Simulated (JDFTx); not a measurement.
## InTe: 7 runs along one coordinate

System: InTe (Fm-3m, 2 atoms in the cell).
Method: Kohn-Sham DFT of a periodic cell, PBEsol, PseudoDojo-SR-PBEsol-0.4.1-standard, no spin polarisation (JDFTx 1.7.0 (patched build)).

The 7 runs differ only in the geometry, by an even scaling of the cell at fixed fractional positions. The structure derives from an entry of the Crystallography Open Database.

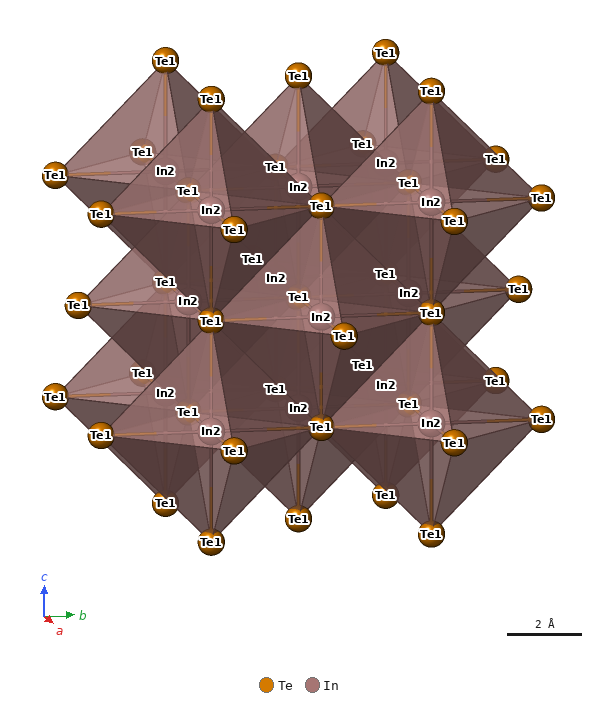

Figure 1. The structure of run 4 (polyhedral view of the cell 4 times as large as that of the calculation, set on its symmetry axes, seen slightly off an axis; polyhedra are completed across the faces of the cell; atoms are numbered from 1 in the order of the input).

### Input of run 4
```
lattice Face-Centered Cubic 11.6407129277
coords-type Lattice
ion Te     0.5000000000     0.5000000000     0.5000000000 1
ion In     0.0000000000     0.0000000000     0.0000000000 1

ion-species pseudo/Te.upf
ion-species pseudo/In.upf
elec-cutoff 40 320
elec-ex-corr gga-PBEsol
kpoint-folding 8 8 8
elec-smearing Fermi 0.0018374661
elec-n-bands 21
electronic-SCF nIterations 100 energyDiffThreshold 1e-09
electronic-minimize nIterations 30 energyDiffThreshold 1e-7
forces-output-coords Cartesian

dump-name run.$VAR
dump End Ecomponents EigStats BandEigs Kpoints Forces Stress
```

Command:
```bash
jdftx -c 1 -i InTe.in -o InTe.out
```

Lattice vectors (Å) and fractional positions of run 4:
```
   0.000000    3.080000    3.080000
   3.080000    0.000000    3.080000
   3.080000    3.080000    0.000000
Te  0.500000  0.500000  0.500000
In  0.000000  0.000000  0.000000
```

Run 3 has the same physical settings and fractional positions; its lattice vectors (Å) are:
```
   0.000000    3.059328    3.059328
   3.059328    0.000000    3.059328
   3.059328    3.059328    0.000000
```

### Results, with one run withheld

```tsv
run	volume per atom (Å³)	free energy per atom, from the lowest run given (meV)	pressure (GPa)
1	27.465	20.68	3.76
2	28.049	9.39	2.42
3	28.634	?	?
4	29.218	0.00	0.21
5	29.802	0.90	−0.72
6	30.387	4.98	−1.54
7	30.971	11.90	−2.27
```

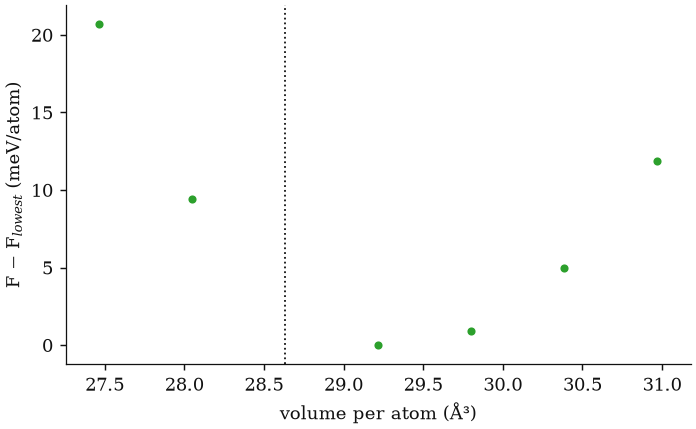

Figure 2. Free energy per atom of the runs given; the dotted line marks run 3.

Estimate the energy of run 3 from the others.

A cubic polynomial in V^(−2/3) (the Birch–Murnaghan form), fitted to the 6 runs given, misses them by at most 0.01 meV per atom. With x = V^(−2/3) − 0.10529 Å⁻², it reads F = −0.066411 + 355.2 x + 8.9813e+05 x² + 4.4071e+06 x³ (meV per atom). At run 3 it gives 2.67 meV per atom, and the run itself gives 2.67. The slope of the fit gives a pressure −dF/dV of 1.27 GPa there, and the run prints 1.25 GPa. The fit has its minimum at 29.353 Å³ per atom, where V d²F/dV² gives 48 GPa: the bulk modulus at this level, since symmetry fixes the shape and the positions.

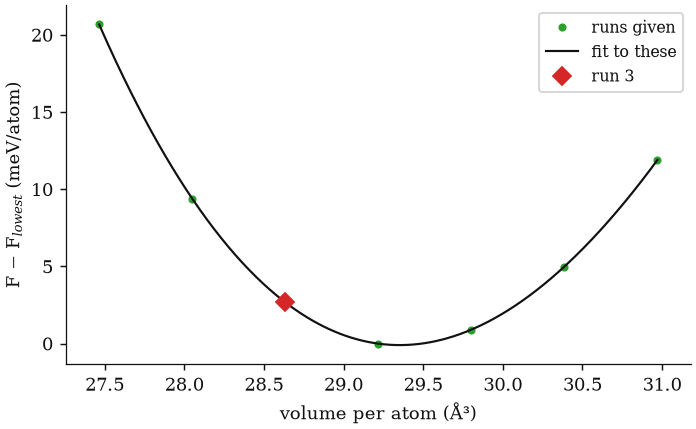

Figure 3. The fit and the withheld run.

### Some lines of the output (run 3)
```
[...]
unit cell volume = 386.46
     Etot =     -150.0245695716799901
        F =     -150.0249605556423944
	HOMO-LUMO gap: +0.004816
	Optical gap  : +0.070829 at state 11 ( [ +0.000000 +0.125000 -0.125000 ] spin 0 )
```

Cost: 7 timed runs behind this (PBEsol equation of state; inputs of 2 atoms) needed 2.9 to 3 min of wall time each (median 3 min), on one thread of Arm Neoverse V1. The hosts were shared, so the times are rough.
